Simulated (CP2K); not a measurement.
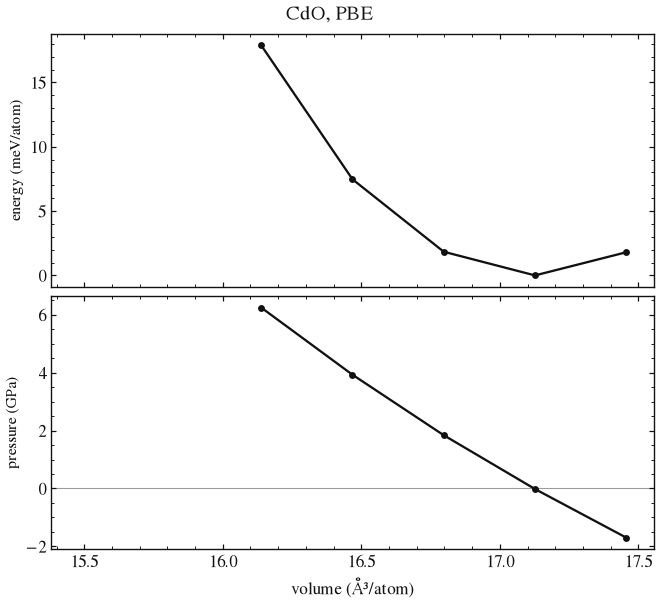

The figure shows the energy and pressure against volume for CdO, space group P6_3mc (No. 186).

Cell as given: a = 3.644 Å, b = 3.644 Å, c = 5.728 Å, α = 90.00°, β = 90.00°, γ = 120.00°; 4 atoms.

How it was computed, with CP2K 2026.2: DFT in Gaussian orbitals with a plane-wave density, no spin polarisation; energies at scaled volumes of the given cell, shape and fractions fixed, counted from the fit's minimum, third-order Birch-Murnaghan fit. Level: PBE.

- k mesh: 8×8×5
- occupations: Fermi–Dirac
- smearing width: 0.05 eV
- potentials: GTH PBE with UZH TZVP basis
- density cutoff: 8163 eV
- program settings: ngrids 5, basis sets Cd TZVP-MOLOPT-PBE-GTH-q12, basis sets O TZVP-MOLOPT-PBE-GTH-q6, cutoff ry 600 Ry, rel cutoff ry 60 Ry

The points at volume 15.48 Å³/atom and 15.81 Å³/atom are left out of the plot. What values does the calculation give there?

```
volume (Å³/atom)  energy (meV/atom)  pressure (GPa)
           15.48              54.43           11.73
           15.81              33.34            8.84
```

Note: shape and atomic fractions are frozen while scaling, which makes layered, chain and framework solids too stiff.

Cost: the PBE equation of state behind this (4 atoms in its input) took 3.6 min (wall time) on 2 threads of Intel Xeon Platinum 8488C (Sapphire Rapids). The host was shared with other jobs, which can slow a run.
